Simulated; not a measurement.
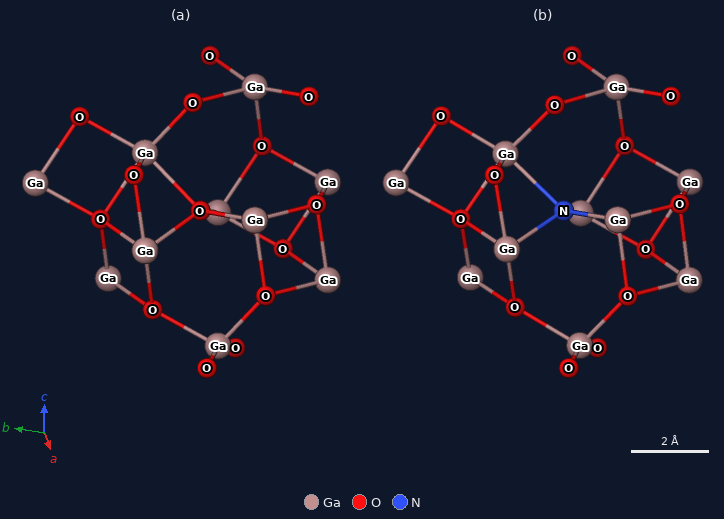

Left: perfect Ga$_{2}$O$_{3}$. Right: the same region with one point defect, after relaxing the atoms in a supercell of 40 sites. Style: ball-and-stick. Shown: the atoms within 4.6 Å of one point, in a slice 4.2 Å thick across the line of sight, from a free direction.

Method: DFT PBE, scalar-relativistic, plane waves, PAW. Set-up: plane-wave cutoff 420 eV; k-point mesh 2 × 2 × 2; occupations gaussian; smearing width 0.01 eV; mesh shifted by (0.5, 0.5, 0.5); collinear spin. The cell is small and the k-mesh coarse, so the numbers are rough. The axes drawn are those of the host's conventional cell.

Which defect is it?

Answer. An oxygen atom is replaced by nitrogen.

The charge state of the cell is 0.

How does the lattice respond?

Answer. In the host the O atom has 4 Ga at 1.95 to 2.10 Å; the N atom ends with 4 Ga at 1.95 to 2.15 Å. Of the host's atoms, an oxygen atom moves furthest from its site, by 0.07 Å. The cell's net moment is 1.00 μB.

Wall times with 40 atoms in the input, where recorded: PBE single point, 3.1 s on 4 threads of Arm Neoverse V2; PBE relaxation, 2.3 min on 4 threads of Intel Xeon Platinum 8124M (Skylake/Cascade Lake). The times give a sense of scale, and aren't a controlled comparison. The machines were shared, and the program was a development build.
